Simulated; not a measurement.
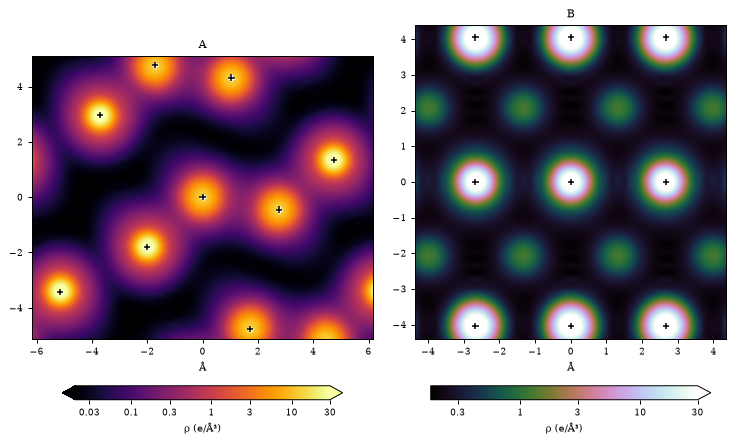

The valence charge density (pseudo) of 2 systems, each on a plane through atoms (crosses mark nuclei in the plane).

These are results of Kohn-Sham DFT of a periodic cell, LDA, built-in PAW, not measurements.

System 1: Cu3Ge, the (100) plane of the conventional cell. Space group P-6m2; a cell that goes back to a database of computed crystals (as listed there, or changed since), not necessarily the ambient phase; computed pressure about −3 GPa in this cell.

```
Ge Cu
1.0
     2.67268    0.00000    0.00000
    -1.33634    2.31461    0.00000
     0.00000    0.00000    8.10067
Ge Cu
1 3
Cartesian
  0.0000 0.0000 0.0000
  1.3364 0.7715 2.0875
  1.3364 0.7715 6.0132
  0.0000 0.0000 4.0503
```

System 2: InSe, the (010) plane of the conventional cell. Space group C2/m; a cell that goes back to a database of computed crystals (as listed there, or changed since), not necessarily the ambient phase; computed pressure about −3 GPa in this cell.

Question: Match each panel to its system.

Answer: Panel A is system 2, InSe: the plane holds In and Se. In–Se (2.69 Å): ρ at the midpoint is about 0.37 e/Å³. Panel B is system 1, Cu3Ge: the plane holds Ge and Cu. Ge–Ge (2.67 Å): ρ is about 0.34 e/Å³ halfway.

Cost: of two timed runs behind this (LDA single point; inputs of 4 atoms), the shorter needed 3.1 s of wall time and the longer 5.8 s, on 2 threads of Intel Xeon 6975P-C (Granite Rapids). Launch command: `dft run input.yaml --threads 2 --pin off --max-ram 5632MiB --backend cpu --events-out ev --progress --plain --runs-dir out`. The hosts were shared with other jobs. The program was a development build.
